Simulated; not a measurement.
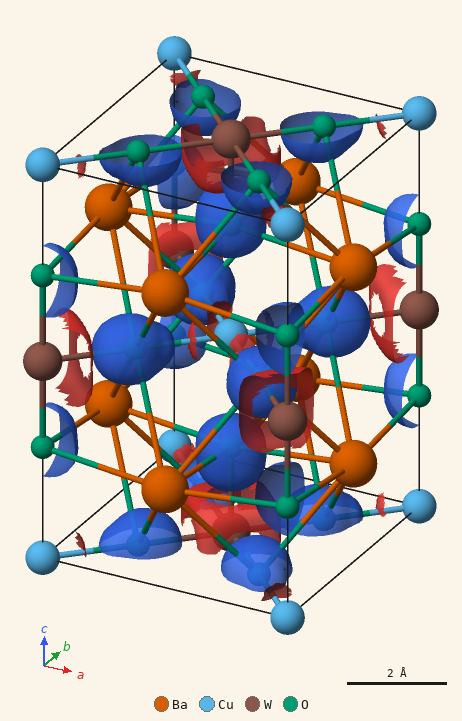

Ba$_{2}$CuWO$_{6}$. Bonding charge density, ρ(crystal) − Σ ρ(neutral atoms): blue surfaces at +0.1 and red ones at −0.1 e/Å³, in the conventional cell seen at an oblique angle (the regions close to the nuclei are left out). Cores are masked to 1.0 Å (Ba), 0.9 Å (Cu), 1.0 Å (W) and 0.6 Å (O).

Space group I4/mmm; not relaxed (largest force 0.6 eV/Å); the calculation finds a residual pressure of about −3 GPa at this fixed cell; spin-polarised. Net moment 1.0 μB in the 10-atom cell of the calculation; other magnetic orders weren't tried. Effective Hubbard U: 6.2 eV on W d and 4.0 eV on Cu d. The cell comes from a database of computed structures, not from a measurement.

Method: DFT PBE+U, scalar-relativistic, plane waves, PAW.

In a PAW calculation such maps are meaningful between the atoms, not at the nuclei.

**What does the deformation density say about the bonding?**

O–W (1.95 Å): Δρ is +0.07 e/Å³ at the midpoint (inside or at the edge of a masked core, so read it with care).
- Cu–O (2.01 Å): Δρ is +0.006 e/Å³ at the midpoint (close to a masked core, so read it with care).
- Ba–O (2.83 Å): Δρ is about zero at the midpoint, so little or no bond charge builds up halfway.
- Ba–Cu (3.59 Å): Δρ is −0.03 e/Å³ at the midpoint.
- Over the whole cell, outside the masked cores, the largest gain, 0.29 e/Å³, lies 0.7 Å from an oxygen nucleus and 1.3 Å from a tungsten one, and the largest loss lies at the edge of the masked core of W.
- In all about 0.27 e an atom is rearranged against the free atoms.
- Bader charges: Ba +1.58, Cu +1.18, W +3.04 and O −1.23 e.

**Does the calculation give a gap?**

It is gapped, with a Kohn–Sham gap of 0.62 eV on the k-point mesh.

Cost of the run: 3.4 min on 2 threads of AMD EPYC (Zen 3), with other jobs on the host, peak memory 0.86 GiB.
